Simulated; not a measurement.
System: YPt3.

Input file:

```
crystal:
  lattice:
    - [4.1415378007, 0.0, 0.0]
    - [0.0, 4.1415378007, 0.0]
    - [0.0, 0.0, 4.1415378007]
  atoms:
    - { symbol: "Y", position: [0.0, 0.0, 0.0] }
    - { symbol: Pt, position: [0.0, 0.5, 0.5] }
    - { symbol: Pt, position: [0.5, 0.0, 0.5] }
    - { symbol: Pt, position: [0.5, 0.5, 0.0] }
basis:
  ecutwfc: 420
kpoints:
  mp_grid: { grid: [10, 10, 10] }
hamiltonian:
  xc: pbesol
scf:
  occupations: { method: gaussian, width: 0.1 }
output:
  forces: true
  stress: true
  eigenvalues: true
  write_density: true
  write_potential: true
  elf: true
  volumetric_format: npy
```

Run with:

```sh
dft run input.yaml --threads 1 --pin off --max-ram 2560MiB --backend cpu --events-out ev --progress --plain --runs-dir out
```

Below, planes, directions and counts refer to the conventional cell (a = 4.14 Å, b = 4.14 Å, c = 4.14 Å, α = 90.00°, β = 90.00°, γ = 90.00°).

Space group Pm-3m; changed on purpose from its base cell (volume × 1.06); computed pressure about −10 GPa in this cell; computed without spin polarisation.

These are results of DFT PBEsol, scalar-relativistic, plane waves, PAW, not measurements.

Question: What can the converged valence pseudo-density and electron localisation function tell about the bonding?

Answer: Y–Pt (2.93 Å): ρ is about 0.24 e/Å³ halfway; the ELF is about 0.20 at the midpoint: no shared electron pair shows on this line.
Pt–Pt (2.93 Å): the density is about 0.3 e/Å³ at the midpoint; the ELF is about 0.30 at the midpoint; no shared electron pair shows on this line.

Question: Metal or insulator at this level of theory?

Answer: It has no gap at the Fermi level at this level of theory.

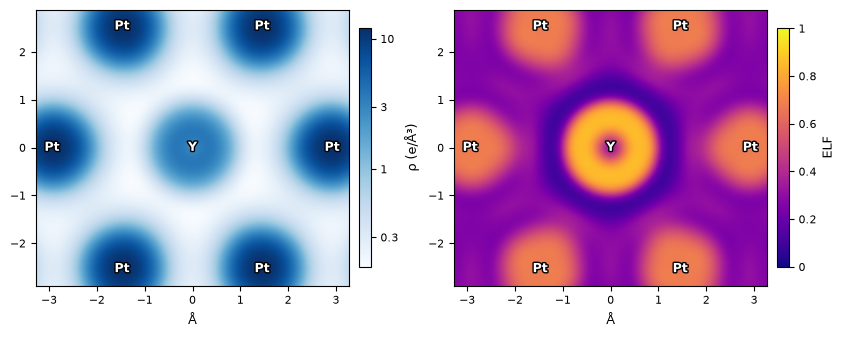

Computed valence pseudo-density and electron localisation function on the (111) plane of the conventional cell, in this order. 

The density is the valence pseudo-density of a PAW calculation; it isn't the true density close to the nuclei.

A run of the PBEsol single point behind this (4 atoms in its input) took 11 s of wall time on one thread of Arm Neoverse V1, with a peak memory of 0.4 GiB. The host was shared, and the program was a development build.
